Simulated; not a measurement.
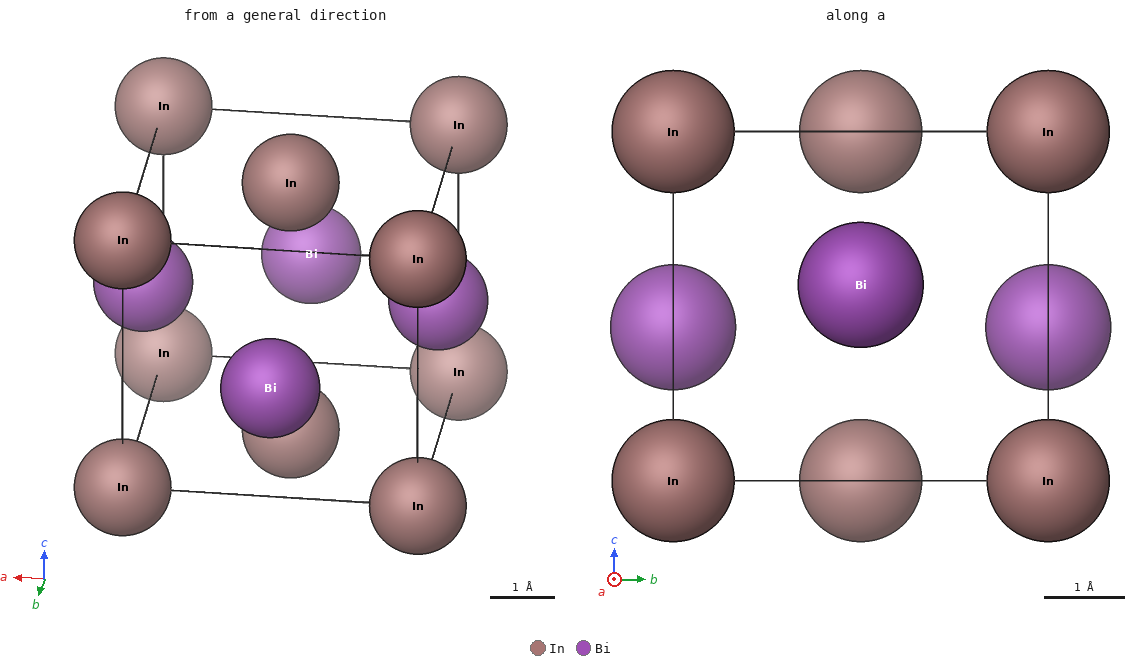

Spheres-only drawing of the structure, looking from a general direction and along the a axis. Thin lines show the conventional unit cell, with boundary atoms drawn in all their periodic places.

The lattice constants are a = 4.712 Å, b = 4.712 Å, c = 4.384 Å, α = 90.00°, β = 90.00°, γ = 90.00°.

Determine the stoichiometry.

InBi. The cell holds 2 In, 2 Bi, counting shared atoms by their share.

Give the space group.

P4/nmm (No. 129), with In on 2a and Bi on 2c.

Its origin is a structure listed in the Materials Project. It was relaxed with the program, DFT PBEsol, scalar-relativistic, plane waves, PAW under a constraint or pressure on the cell, so some stress remains.

At this level of theory the cell isn't at rest (compressed, at 12 GPa), so its distances can differ from those at equilibrium, the more so the softer the solid.

The run behind this (4 atoms in its input) needed 2.7 min on one thread of Intel Xeon Platinum 8488C (Sapphire Rapids), with a peak memory of 0.64 GiB. The host was shared, so the time is rough. The program was a development build.
